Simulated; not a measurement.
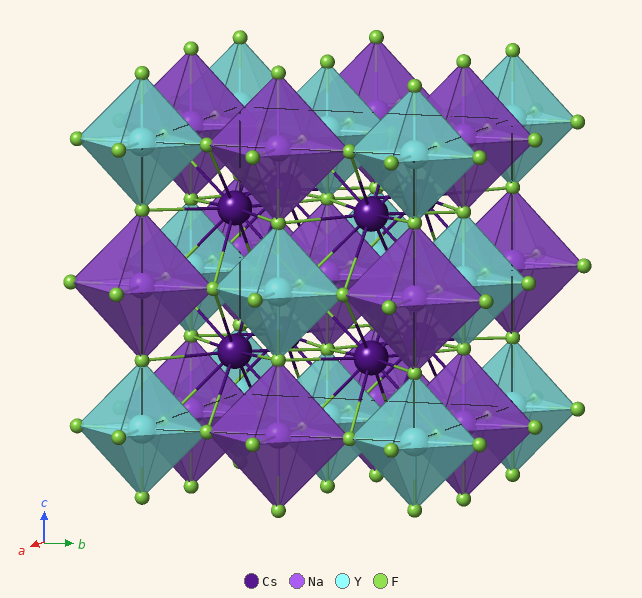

Drawn in the polyhedral manner and seen slightly off an axis. The lines enclose the conventional unit cell; boundary atoms appear with their images. A few atoms beyond the faces are included.

Cs2NaYF6, double perovskite (elpasolite, K₂NaAlF₆ type), space group Fm-3m (No. 225), a = 9.200 Å, b = 9.200 Å, c = 9.200 Å, α = 90.00°, β = 90.00°, γ = 90.00°. Its origin is a structure as deposited in the Crystallography Open Database. Earlier steps of the study may have refined or changed the cell and positions. A calculation with the program used it as input.

This one geometry was computed with an electronic-structure code (DFT, plane waves, PAW) at four levels of theory: PBE with spin-orbit coupling, LDA, PBE and r2SCAN.

Q: Which level gives the highest pressure at this volume, and what does that say about its equilibrium volume?

A: Highest: PBE with spin-orbit coupling (0.0 GPa) and PBE (0.0 GPa), which points to the largest equilibrium volume. Lowest, with the smallest volume: LDA (-5.1 GPa). Levels within 0.5 GPa of each other can't be told apart.

Q: How does the band gap change with the level of theory?

A: LDA: a gap of 6.54 eV, direct; PBE with spin-orbit coupling: a gap of 6.88 eV, direct; PBE: a gap of 6.89 eV, direct; r2SCAN: a gap of 7.74 eV, direct.

Q: Collect the results in a table.

A:
| level | cutoff (eV) | k-mesh of the run's cell | gap (eV) | pressure (GPa) |
| --- | --- | --- | --- | --- |
| PBE with spin-orbit coupling | 420 | 4×4×4 | 6.88 | 0.0 |
| LDA | 420 | 4×4×4 | 6.54 | -5.1 |
| PBE | 420 | 4×4×4 | 6.89 | 0.0 |
| r2SCAN | 500 | 4×4×4 | 7.74 | -1.9 |

Gaps are taken on the k-mesh, the band path or extra points of each run.

Wall time of the runs with 10 atoms in the input: PBE single point, 2.5 min; LDA single point, 2.6 min; r2SCAN single point, 3 min; PBE single point with spin-orbit coupling, 5.9 min. They ran on 2 threads of AMD EPYC (Zen 3). Launch command: `dft run input.yaml --threads 2 --pin off --max-ram 5120MiB --backend cpu --events-out ev --progress --plain --runs-dir out`. This isn't a like-for-like benchmark. The hosts were shared, so the times are rough. The program was a development build.
